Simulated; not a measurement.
## TaAl₃ in space group I4/mmm: the states at the Fermi level

Input file:

```yaml
crystal:
  lattice:
    - [-1.9206, 1.9206, 4.2701]
    - [1.9206, -1.9206, 4.2701]
    - [1.9206, 1.9206, -4.2701]
  atoms:
    - { symbol: Ta, position: [0.5, 0.5, 0.0] }
    - { symbol: Al, position: [0.0, 0.0, 0.0] }
    - { symbol: Al, position: [0.75, 0.25, 0.5] }
    - { symbol: Al, position: [0.25, 0.75, 0.5] }
basis:
  ecutwfc: 420
kpoints:
  mp_grid: { grid: [14, 14, 14] }
hamiltonian:
  xc: pbe
scf:
  occupations: { method: gaussian, width: 0.05 }
output:
  forces: true
  eigenvalues: true
  eigenstates:
    nscf_kmesh: { grid: [24, 24, 24] }
    top_band: c6
    de_dk: true
    localisation: true
  stress: true
checkpoint:
  write: ck
  compress: false
  write_wavefunctions: false
  write_every: 100000
```

Launched as:

```sh
dft run input.yaml --threads 1 --pin off --max-ram 3072MiB --backend cpu --events-out ev --progress --plain --runs-dir out
```

Level of theory: DFT PBE, scalar-relativistic, plane waves, PAW; levels and slopes on a dense k mesh at the converged density. No spin polarisation. The levels come from a k mesh of 24×24×24 points. The geometry was not relaxed.

### 1. The sheets

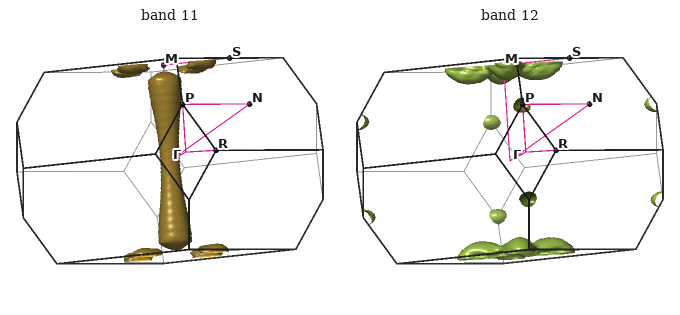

Computed Fermi surface of this crystal. Each panel holds one band. The brighter face of a sheet looks towards empty states.

> Describe the Fermi surface sheet by sheet.

Two bands cross the Fermi level; this is a three-dimensional metal.

Band 11: one hole pocket centred at Γ (1.2 % of the zone) and four hole pockets on the M–S line (each 0.12 % of the zone), only 50 meV deep.
Band 12: one electron pocket centred at M (1.5 % of the zone) and two electron pockets centred at P, no more than about three mesh steps wide (each 0.07 % of the zone).
A pocket cut by a face of the zone is counted once with the part on the opposite face.
The shape of the surface of band 11 changes its kind within 0.03 eV of this level, so small parts may appear, vanish, join or separate.

### 2. Weight on the atoms

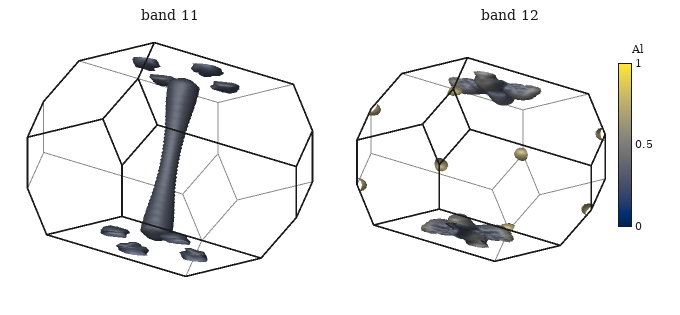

Fermi surface of this crystal, coloured by the weight of the states on Al (Voronoi cells).

> On which elements do the states at the Fermi level lie?

Band 11: Ta (67 %) and Al (33 %). Band 12: Ta (63 %) and Al (37 %).

### 3. Cuts and bands

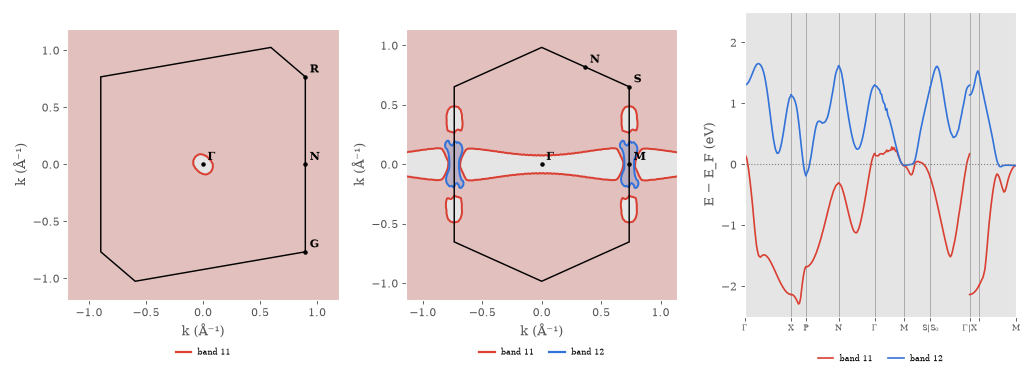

This crystal: cuts through the Fermi surface in the plane through Γ, N and R and the plane through Γ, M and N, filled states shaded, and the bands that cross the Fermi level.

> Give each band's level at the labelled points, in eV from the Fermi level.

| band | Γ | M | X | P | N |
| --- | --- | --- | --- | --- | --- |
| band 11 | +0.17 | −0.02 | −2.14 | −1.68 | −0.31 |
| band 12 | +1.30 | −0.02 | +1.14 | −0.18 | +1.61 |

Negative values are filled states.

Spin-orbit coupling is left out; with Ta it can split, shift or remove sheets. Necks and pockets thinner than about two mesh steps aren't resolved, so separate pockets may in truth be joined.

Time for the whole run: 51 s on 1 thread of Arm Neoverse V2, with other jobs on the host, peak memory 0.78 GiB.
